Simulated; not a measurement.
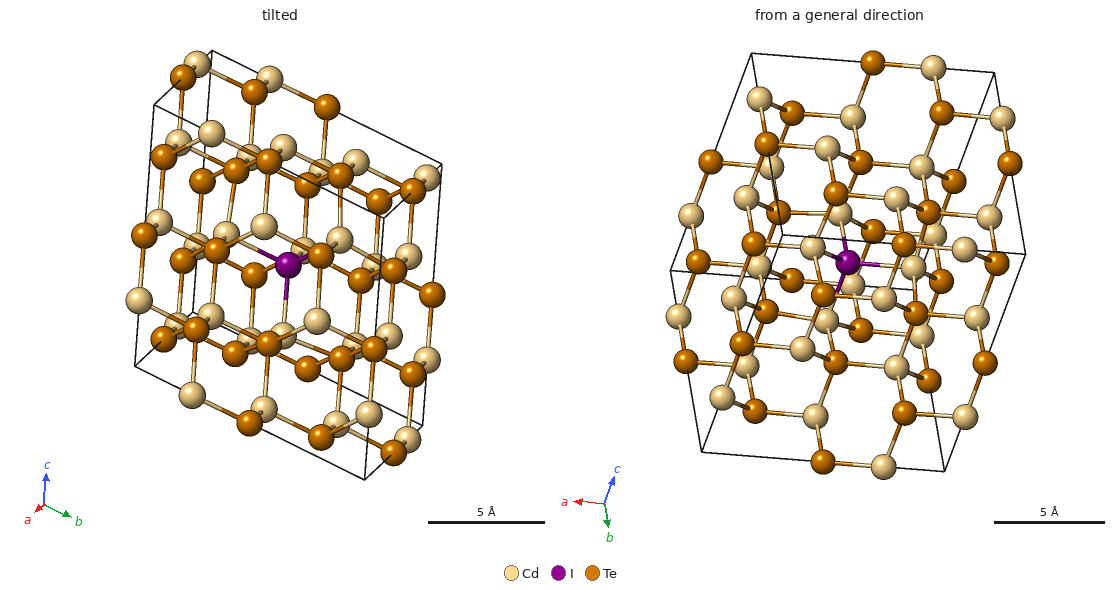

Crystal structure, ball-and-stick style, seen slightly off an axis and from a general direction. Thin lines show the supercell, with boundary atoms drawn in all their periodic places. The host is CdTe, in a cell of 32 sites, and the cell is neutral.

> Identify the point defect.

Iodine on a tellurium site (a substitutional impurity). It is bonded to four Cd in a tetrahedral arrangement at about 3.1 Å.

All computed values are from DFT PBE, scalar-relativistic, plane waves, PAW. Settings: a cutoff energy of 420 eV, k-point mesh 2×2×2, Gaussian smearing of 0.01 eV, collinear spins.

> Does a spin moment come with the defect?

Yes, a net moment of 1.0 μB per cell in this solution.

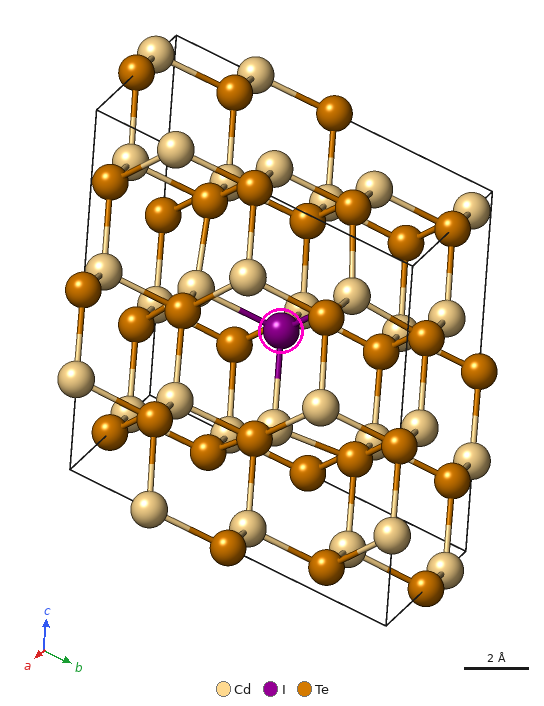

The same cell with a ring at the defect's site.

The atoms were relaxed in the host's cell with DFT PBE, scalar-relativistic, plane waves, PAW.

Time and hardware: the PBE relaxation behind this (32 atoms in its input) took 17 min of wall time on 4 threads of Arm Neoverse V2, with a peak memory of 7.3 GiB. The machine was shared with other jobs. The program was a development build.
